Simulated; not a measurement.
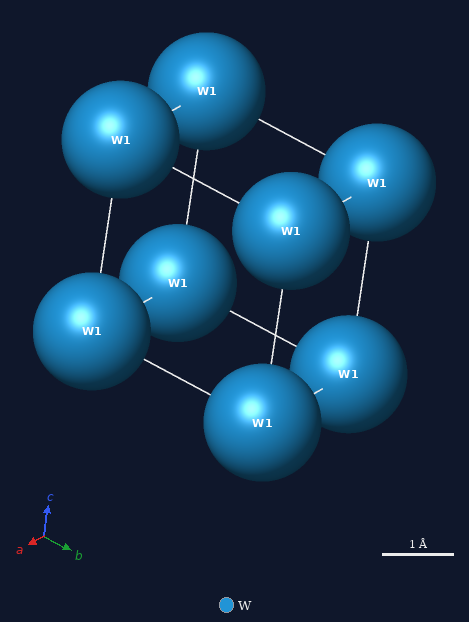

**Figure 1.** The structure (spheres-only view of the cell of the calculation, seen slightly off an axis; atoms are numbered from 1 in the order of the input).

**Single-point calculation of W**

- system: W (Im-3m, 1 atom in the cell)
- method: DFT LDA, scalar-relativistic, plane waves, PAW, no spin polarisation

The structure derives from a Materials Project entry. Figures and captions count atoms from 1; the log counts them from 0 in places.

## Log
```
Engine: dft, x86_64-unknown-linux-gnu
Pseudopotentials: kind: paw
Pseudopotential: W, paw, valence charge 14, recommended cutoff 420 eV (normal), W.paw
Functional definition: SPW92
  exchange = slater_x
  correlation = pw_c
Crystal: 1 atoms, lattice volume = 15.932 Å³
Basis set: ecut = 420 eV, 321 PW (Γ)
Bands: 11, of which v1, the nominal top of the filled ones, is band 7 counted from 1 (6 counted from 0)
Symmetry: 48 space group operations
Space group: Im-3m (ITA 229), of the structure as read, at distance tolerance 2.5e-5 Å
k-points: 29 of 512
Non-local potential: W, projectors of the file, l = 0: 3, l = 1: 2, l = 2: 2, l = 3: 1
PAW form: soft (Blöchl's): semilocal exchange-correlation on the pseudo side does not see the compensation charge
PAW frozen core: W, regenerated for the run's functional, and the local potential with it (the file was generated under x = pbe(κ = 0.804, μ = 0.2195149727645171), c = pbe(β = 0.06672455060314922))
PAW one-centre angular grid: W, 590 points (default); XC on 64 Gauss nodes
Initial density: superposition of atomic densities (neutral atoms: chi_scale 0, normalization atom), corrected by the library's trained network
Initial wavefunctions: pseudopotential atomic-orbital guess
Functional: x = slater, c = lda
SCF iter   1: F=—  HF=-10129.829217 eV  |F-HF|=—  |Δ(HF+E_count)|=         —  Δρ=4.64e-3  dr2=2.44e-3  ethr=1.77e-3  ⟨swp⟩=5.0  Hψ=1689  notcnv=0
preconditioner: auto → none  [insulator: Δε(μ)=0.566 eV  Ē_g=8.965 eV  σ=0.100 eV  W_gap=1.00  n_scr=0 (ndim 8)  ℏωp=22.8 eV  f_vac=0.000  D(μ)=0.00/eV (n_scr^D=0)  ε∞_Penn≈7.5]
SCF iter   2: F=—  HF=-10129.828210 eV  |F-HF|=—  |Δ(HF+E_count)|=   1.01e-3  Δρ=1.97e-3  dr2=2.37e-4  ethr=1.74e-5  ⟨swp⟩=1.8  Hψ=611  notcnv=0
SCF iter   3: F=—  HF=-10129.828207 eV  |F-HF|=—  |Δ(HF+E_count)|=   2.89e-6  Δρ=5.01e-4  dr2=9.76e-6  ethr=1.69e-6  ⟨swp⟩=2.0  Hψ=379  notcnv=0
SCF iter   4: F=—  HF=-10129.828207 eV  |F-HF|=—  |Δ(HF+E_count)|=   5.49e-8  Δρ=3.25e-5  dr2=1.11e-7  ethr=6.97e-8  ⟨swp⟩=1.7  Hψ=410  notcnv=0
iter 5 did not close the SCF: its close was put off for the readings that it lacked (scf_convergence_deferred on its scf_iter line)
SCF iter   5: F=-10129.828207 eV  HF=-10129.828207 eV  |F-HF|=6.12e-9  |Δ(HF+E_count)|=   4.63e-8  Δρ=7.67e-6  dr2=7.20e-9  ethr=7.91e-10  ⟨swp⟩=2.0  Hψ=509  notcnv=0
SCF iter   6: F=-10129.828207 eV  HF=-10129.828207 eV  |F-HF|=2.11e-10  |Δ(HF+E_count)|=   3.27e-9  Δρ=1.40e-6  dr2=2.49e-10  ethr=5.14e-11  ⟨swp⟩=2.3  Hψ=1029  notcnv=0
SCF 1 converged in 6 iterations: F = -10129.828207 eV  dr2 = 2.49e-10
  greatest PAW one-centre occupation: 1.000 electrons in one spin orbital (limit 2), on the W atom at site 0 (counted from 0), in its partial waves of l = 0
```

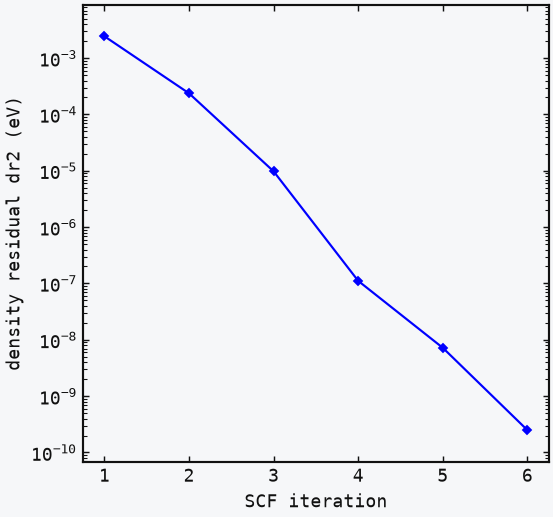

**Figure 2.** Convergence of the self-consistent field: density residual dr2 against the SCF iteration. The residual falls at every step.

```
SCF converged after 6 iterations
Free energy (F): -10129.828207 eV
Harris-Foulkes:  -10129.828207 eV  (|F-HF|=2.11e-10)
Internal energy: -10129.828205 eV  (E = F + TS)
E sigma→0 (E₀):  -10129.828206 eV
Entropy (-TS):   -0.000002 eV (-0.002 meV/atom)
Fermi energy:    21.895019 eV
--- Per-component energies (eV) ---
  E_band       = -87.935433
  E_kinetic    = 450.333347
  E_local      = -608.785787  (includes V_loc(G=0)·N_el)
  E_nonlocal   = 6.115163
  E_hartree    = 216.710697
  E_xc         = -265.041735
  E_vxc        = -238.937436  (∫ρ·V_xc dr)
  E_paw        = -8309.553821  (= ΣΔE_a)
  E_vpaw       = -130.082500  (= ΣTr[D̂ρ^β])
  E_aug_tail   = -0.000063  (compensation charges beyond the density's cutoff)
  E_ewald      = -1619.889159
  E_core_change = 0.283153  (= ΣΔE_core)
  E_smearing   = -0.000002  (= −TS)
  E_closure    = 0.000000  (closes the sum)
  Σ components = -10129.828207   (vs F -10129.828207, Δ=0.00e0)
--- Forces (eV/Å), atoms counted from 1 ---
  atom   1  W      0.00000000     0.00000000     0.00000000
  max |Σ_I F_I| component: 3.04e-31 eV/Å
--- Stress (GPa, compression-positive) ---
       -9.907442       0.000000       0.000000
       -0.000000      -9.907442      -0.000000
        0.000000       0.000000      -9.907442
  P = ⅓ Tr σ = -9.9074 GPa (-99.074 kbar)
--- Band table (eV; the first three rows and the last of 29) ---
  k-point 0: bands = ["-51.9761", "-15.5636", "-15.5636", "-15.5636", "12.5742", "20.8809", "20.8809", "20.8809", "24.2973", "24.2973", "36.7342"]
  k-point 1: bands = ["-51.9568", "-15.7636", "-15.6264", "-15.5646", "13.3024", "20.4627", "20.7443", "21.6027", "23.7724", "24.3182", "37.2625"]
  k-point 2: bands = ["-51.9100", "-16.2263", "-15.7750", "-15.5670", "14.9816", "19.5910", "20.2973", "23.6370", "23.6946", "24.4956", "36.9291"]
  k-point 28: bands = ["-51.7446", "-16.4569", "-16.4569", "-16.4569", "16.3321", "16.3321", "27.2337", "27.2337", "27.2337", "30.4151", "30.4151"]
```

This output came from the following input.

## The input
```yaml
crystal:
  lattice:
    - [-1.58515778, 1.58515778, 1.58515778]
    - [1.58515778, -1.58515778, 1.58515778]
    - [1.58515778, 1.58515778, -1.58515778]
  atoms:
    - { symbol: W, position: [0.0, 0.0, 0.0] }
basis:
  ecutwfc: 420
kpoints:
  mp_grid: { grid: [8, 8, 8] }
hamiltonian:
  xc: lda
scf:
  occupations: { method: gaussian, width: 0.1 }
output:
  forces: true
  stress: true
  eigenvalues: true
```

Command:
```bash
dft run input.yaml --threads 8 --pin off --max-ram 20480MiB --backend cpu --events-out ev --progress --plain --runs-dir out
```

## Key numbers

| quantity | value |
| --- | --- |
| outcome | converged |
| space group (tolerance 0.01 Å) | Im-3m (229) |
| electrons treated | 14 |
| free energy | −10129.8282 eV |
| Fermi energy | 21.895 eV |
| gap on the k-point mesh | none (metallic) |
| pressure | −9.91 GPa |
| largest force (length of the vector) | under 0.001 eV/Å |
| hardware | 8 threads of AMD EPYC (Zen 3), 189 GiB of memory available, shared host |
| wall time | 2 s (CPU time 1.5 s) |
| peak memory | 0.28 GiB |

## Notes

Spin–orbit coupling is left out, which matters for W. The cell is under a tension of 9.9 GPa at this level, so it is not at its volume of zero pressure.
